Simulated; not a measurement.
Single-point calculation of FeCo3 (part 2 of 2)

FeCo3 (4 atoms in the cell); DFT PBEsol, scalar-relativistic, plane waves, PAW, spin-polarised; cutoff 420 eV, 12×12×12 k-mesh, Gaussian smearing of 0.1 eV, collinear spins. The structure derives from a Materials Project entry. It belongs to a series of runs on one base structure; here: volume fm: 0.86 V/V0.

Geometry of the input (Å; fractional positions):
```
3.3623  0.0000  0.0000
0.0000  3.3623  0.0000
0.0000  0.0000  3.3623
Fe 0.0000  0.0000  0.0000
Co 0.5000  0.5000  0.0000
Co 0.5000  0.0000  0.5000
Co 0.0000  0.5000  0.5000
```

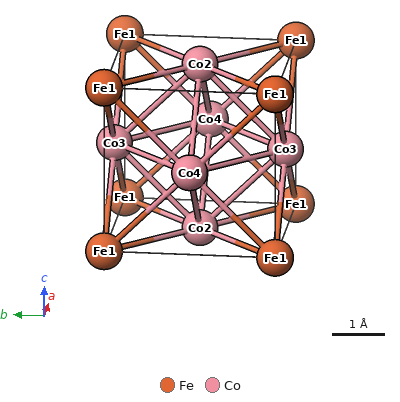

**Figure 1.** The structure (ball-and-stick view of the cell of the calculation, seen at an oblique angle; atoms are numbered from 1 in the order of the input). An atom can appear more than once, as a periodic image.

## Output, continued
```
--- Per-component energies (eV) ---
  E_band       = -734.201219
  E_kinetic    = 1732.899323
  E_local      = -9768.378106  (includes V_loc(G=0)·N_el)
  E_nonlocal   = 1582.032738
  E_hartree    = 4126.484808
  E_xc         = -597.820602
  E_vxc        = -774.929349  (∫ρ·V_xc dr)
  E_paw        = -5781.854619  (= ΣΔE_a)
  E_vpaw       = -1758.776072  (= ΣTr[D̂ρ^β])
  E_aug_tail   = 0.000973  (compensation charges beyond the density's cutoff)
  E_ewald      = -11021.444683
  E_core_change = 0.744459  (= ΣΔE_core)
  E_smearing   = -0.039618  (= −TS)
  E_closure    = -0.000000  (closes the sum)
  Σ components = -19727.375326   (vs F -19727.375326, Δ=0.00e0)
--- Forces (eV/Å), atoms counted from 1 ---
  atom   1  Fe    -0.00000000     0.00000000    -0.00000000
  atom   2  Co     0.00000000     0.00000000    -0.00000000
  atom   3  Co     0.00000000    -0.00000000     0.00000000
  atom   4  Co     0.00000000    -0.00000000     0.00000000
  max |Σ_I F_I| component: 1.44e-28 eV/Å
--- Stress (GPa, compression-positive) ---
       22.617604       0.000000       0.000000
        0.000000      22.617604       0.000000
        0.000000       0.000000      22.617604
  P = ⅓ Tr σ = 22.6176 GPa (226.176 kbar)
--- Band table (eV; the first three rows and the last of 168) ---
  k-point 0 ↑: bands = ["-73.4816", "-73.3815", "-73.3815", "-66.0142", "-37.0282", "-37.0282", "-37.0282", "-36.8066", "-36.8066", "-36.8066", "-36.6723", "-36.6723", "-36.6723", "-32.1938", "-32.1938", "-32.1938", "12.1427", "15.9282", "15.9282", "16.2388", "16.8204", "16.8204", "16.8204", "19.3651", "19.3651", "19.3651", "20.8009", "20.8009", "21.7726", "21.8731", "21.8731", "22.1702", "22.1702", "22.1702", "22.3499", "22.3499", "22.3499", "24.7959", "24.7959", "24.7959", "33.2647", "33.2647", "33.4722", "37.9858", "37.9858", "37.9858", "38.4574", "38.4574"]
  k-point 1 ↑: bands = ["-73.4800", "-73.3830", "-73.3815", "-66.0142", "-37.0245", "-37.0245", "-37.0223", "-36.8076", "-36.8076", "-36.8069", "-36.6785", "-36.6747", "-36.6747", "-32.1951", "-32.1941", "-32.1941", "12.2462", "15.9689", "15.9882", "16.2878", "16.8587", "16.8657", "16.8657", "19.3157", "19.4015", "19.4015", "20.7548", "20.8176", "21.7247", "21.8132", "21.8435", "21.8849", "21.8849", "22.1703", "22.2110", "22.2110", "22.3501", "24.3414", "25.2234", "25.2234", "33.2694", "33.3847", "33.9308", "37.6802", "37.6802", "37.7381", "38.2066", "38.4572"]
  k-point 2 ↑: bands = ["-73.4755", "-73.3873", "-73.3814", "-66.0142", "-37.0139", "-37.0139", "-37.0052", "-36.8109", "-36.8109", "-36.8079", "-36.6965", "-36.6814", "-36.6814", "-32.1988", "-32.1951", "-32.1951", "12.5524", "16.0666", "16.1601", "16.4364", "16.9717", "17.0017", "17.0017", "19.1722", "19.5098", "19.5098", "20.6225", "20.8665", "21.1875", "21.1875", "21.5672", "21.6400", "21.7772", "21.9974", "21.9974", "22.1706", "22.3504", "23.2702", "26.1554", "26.1554", "33.2853", "33.3982", "35.3659", "36.6399", "36.6399", "37.1317", "37.5967", "38.8967"]
  k-point 83 ↓: bands = ["-72.2374", "-72.2374", "-72.2374", "-63.8602", "-35.9879", "-35.8758", "-35.8758", "-35.8758", "-35.5455", "-35.5455", "-35.5455", "-35.5115", "-35.5115", "-30.0998", "-30.0998", "-30.0998", "16.8118", "16.8118", "16.8118", "16.8959", "20.2605", "20.2605", "20.2605", "20.3569", "20.3569", "20.3569", "20.5231", "20.5231", "21.6094", "21.7361", "21.7361", "21.7361", "23.0513", "23.0513", "23.0513", "23.4088", "23.4088", "23.4088", "23.5046", "23.5046", "30.4638", "30.4638", "30.4638", "30.7652", "44.0842", "44.0842", "44.0842", "44.1798"]
--- Löwdin populations: 4 sites ---
  site symbol       q [e]    m [muB]
     0     Fe     15.8321     1.8632
     1     Co     16.7763     0.9542
     2     Co     16.7763     0.9542
     3     Co     16.7763     0.9542
  spilling = 0.012520 (of n_electrons = 67.000000)
```

## File populations.tsv
```
# site	symbol	l	j	q_up	q_dn
# orbitals = lowdin
# n_electrons = 67.000000
# spilling = 0.012520
0	Fe	0_3S	-	0.990406	0.990887
0	Fe	0_4S	-	0.451003	0.468897
0	Fe	1_3P	-	2.997855	2.997626
0	Fe	2_3D	-	4.408429	2.527047
1	Co	0_3S	-	0.991038	0.991118
1	Co	0_4S	-	0.442972	0.469019
1	Co	1_3P	-	2.998282	2.998067
1	Co	2_3D	-	4.432972	3.452857
2	Co	0_3S	-	0.991038	0.991118
2	Co	0_4S	-	0.442972	0.469019
2	Co	1_3P	-	2.998282	2.998067
2	Co	2_3D	-	4.432972	3.452857
3	Co	0_3S	-	0.991038	0.991118
3	Co	0_4S	-	0.442972	0.469019
3	Co	1_3P	-	2.998282	2.998067
3	Co	2_3D	-	4.432972	3.452857
```

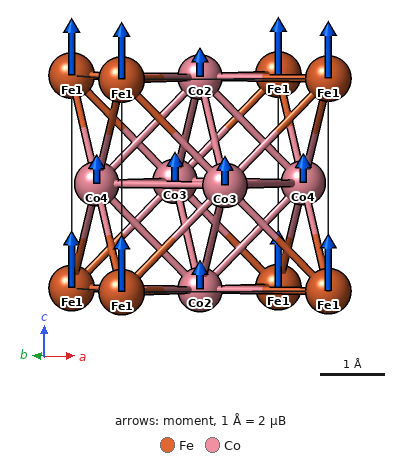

**Figure 2.** Magnetic moments of the sites as blue arrows (ball-and-stick view of the cell of the calculation, seen at an oblique angle; atoms are numbered from 1 in the order of the input); small moments hardly show. The run is collinear, so the axis drawn is arbitrary. Site moments: Fe1 (1.84 μB); all 3 Co atoms (0.95 μB). They are counted near the atoms and needn't add up to the moment of the cell.

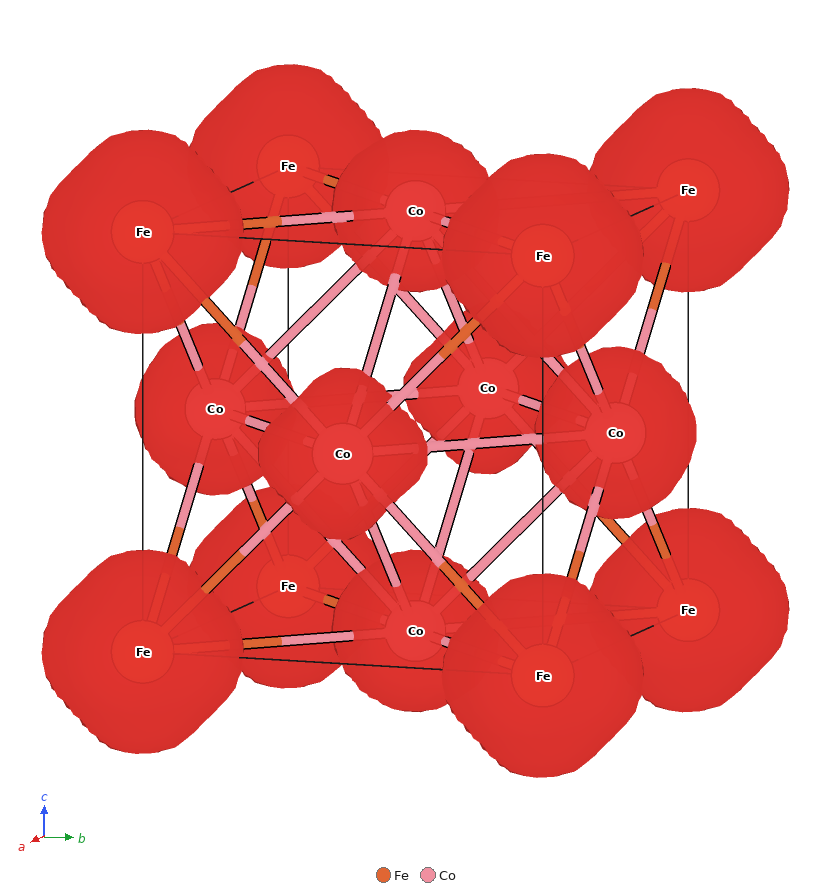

**Figure 3.** Isosurface of the spin density (up minus down) at +0.2 e/Å³ (red), seen slightly off an axis. Sticks mark near contacts. The outline is the cell set on symmetry axes. The cell of the calculation (4 atoms) carries 4.6 μB net. The plotted fields are those of the smooth pseudo-waves, so they aren't physical inside the PAW spheres.

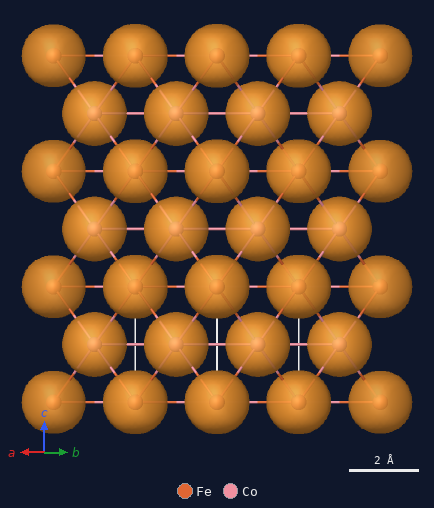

**Figure 4.** Isosurface of the valence electron density at 0.6 e/Å³ (orange), seen along [110]. Sticks mark near contacts. The outline is the cell set on symmetry axes. At this value the density breaks into separate islands; it holds about 85 % of the electrons treated as valence (semicore included). It is pinched off along the Fe–Co (2.38 Å) and Co–Co (2.38 Å) contacts. On the grid the lowest density along these lines, outside the cores, is 0.42 e/Å³ (Fe–Co, 2.38 Å) and 0.42 e/Å³ (Co–Co, 2.38 Å).

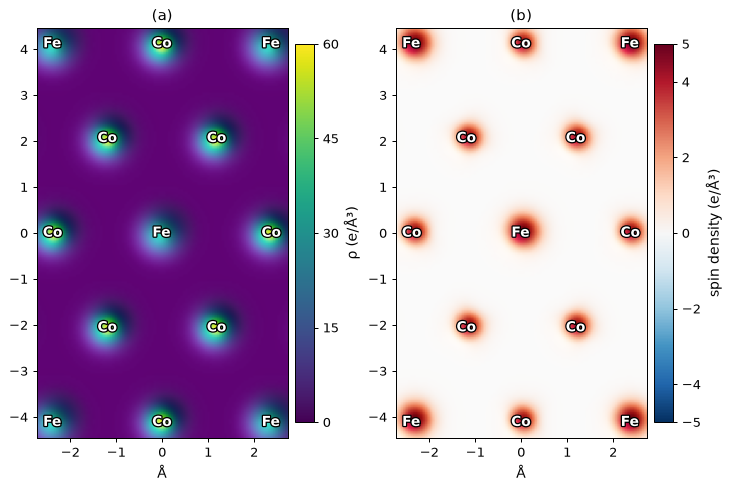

**Figure 5.** (a) valence charge density (pseudo); (b) spin density on the (111) plane of the conventional cell. Fe–Co (2.38 Å): the density is about 0.42 e/Å³ at the midpoint. Co–Co (2.38 Å): the density is about 0.42 e/Å³ at the midpoint. Away from the nuclei the density in this plane falls to 0.35 e/Å³ at its lowest. The cell of the calculation (4 atoms) carries 4.6 μB net.

## Results in brief

| quantity | value |
| --- | --- |
| outcome | converged |
| space group (tolerance 0.01 Å) | Pm-3m (221) |
| electrons treated | 67 |
| free energy | −19727.3753 eV |
| Fermi energy | 21.935 eV |
| gap on the k-point mesh | none (metallic) |
| net moment of the cell | 4.59 μB |
| integrated absolute moment | 4.88 μB |
| pressure | 22.62 GPa |
| largest force (length of the vector) | under 0.001 eV/Å |
| wall time | 57 s |
| peak memory | 0.54 GiB |

## Notes

The cell is under a pressure of 23 GPa at this level, so it is not at its volume of zero pressure.

Hardware used: one thread of Intel Xeon Platinum 8259CL (Skylake/Cascade Lake). The host was shared, and the program was a development build.
